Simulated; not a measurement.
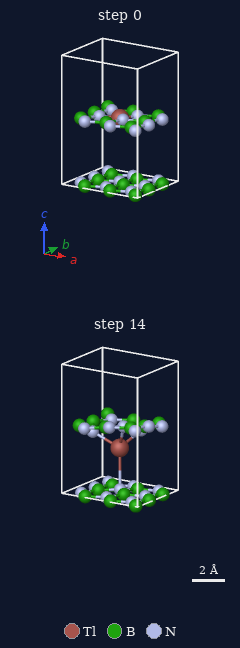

The structure of a defect cell of composition TlB$_{17}$N$_{18}$ before (top) and after (bottom) a relaxation, at one scale.

The picture is a ball-and-stick view of the cell of the calculation (origin shifted), seen slightly off an axis.

Case: Tl on a B site (c), charge +0, atoms relaxed at the host's cell.

Method: DFT PBE, scalar-relativistic, plane waves, PAW. (plane-wave cutoff 420 eV; k-point mesh 2 × 2 × 2; occupations gaussian; smearing width 0.01 eV; no spin polarisation; atoms relaxed in a fixed cell; force threshold 0.025 eV/Å; at most 45 steps)

Describe what moved and what it gained.

The energy falls by 39.158 eV per cell of the calculation in 13 accepted moves (14 points after the start). Largest force component: 70 eV/Å at the start, 0.013 eV/Å at the end. The line search rejected the trial step at point 9 of the run, counted from 0. The largest move is that of the Tl atom, 1.34 Å along −c. Largest moves by element: Tl 1.34 Å, N 0.66 Å, B 0.53 Å. The lattice vectors keep their values. Among the contacts that change: N–Tl 4.099 → 2.673 Å, N–Tl 1.396 → 2.138 Å, N–Tl 1.406 → 2.092 Å, N–Tl 1.440 → 2.092 Å. Among the angles between lasting bonds that change: N–Tl–N 120.2° → 88.9°, N–Tl–N 118.5° → 89.1°, N–Tl–N 120.9° → 97.3°. Cost: 110 s on 4 threads of Arm Neoverse V2, with other jobs on the host, peak memory 1.4 GiB.

Limits of the set-up: the periodic images lie only 7.5 Å apart, so the values are limited by the cell's size.
